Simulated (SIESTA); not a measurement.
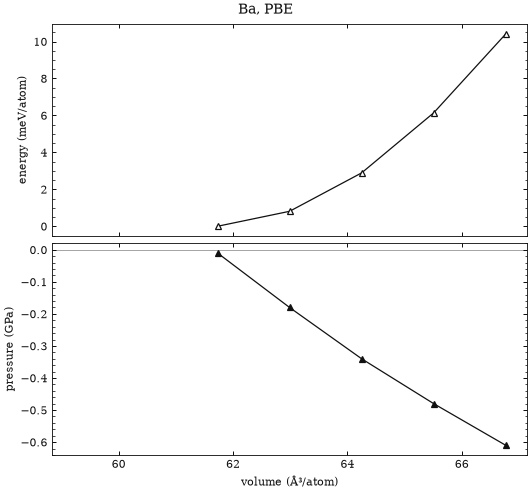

The picture above shows the energy and pressure against volume for Ba, space group Im-3m (No. 229).

Cell as given: a = 4.341 Å, b = 4.341 Å, c = 4.341 Å, α = 109.47°, β = 109.47°, γ = 109.47°; 1 atom.

Calculation (SIESTA 5.4.2): DFT in numerical atomic orbitals with pseudopotentials, no spin polarisation; energies at scaled volumes of the given cell, shape and fractions fixed, counted from the fit's minimum, third-order Birch-Murnaghan fit. Level: PBE.

k mesh 8×8×8; occupations Fermi–Dirac; smearing width 0.05 eV; potentials PseudoDojo 0.4 standard, converted to PSML, two zetas on semicore shells; program settings basis DZP, mesh cutoff 500 Ry.

The points at volume 59.21 Å³/atom and 60.47 Å³/atom are left out of the plot. What values does the calculation give there?

```json
{"volume (Å³/atom)": "59.21", "energy (meV/atom)": "3.12", "pressure (GPa)": "0.43"}
{"volume (Å³/atom)": "60.47", "energy (meV/atom)": "0.70", "pressure (GPa)": "0.20"}
```

Note: mulliken charges mean little with such far-reaching orbitals.

Time and hardware: a run of the PBE equation of state behind this took 4.2 min on one thread of Intel Xeon at 2.5 GHz (Skylake/Cascade Lake). The host was shared with other jobs, which can slow a run.
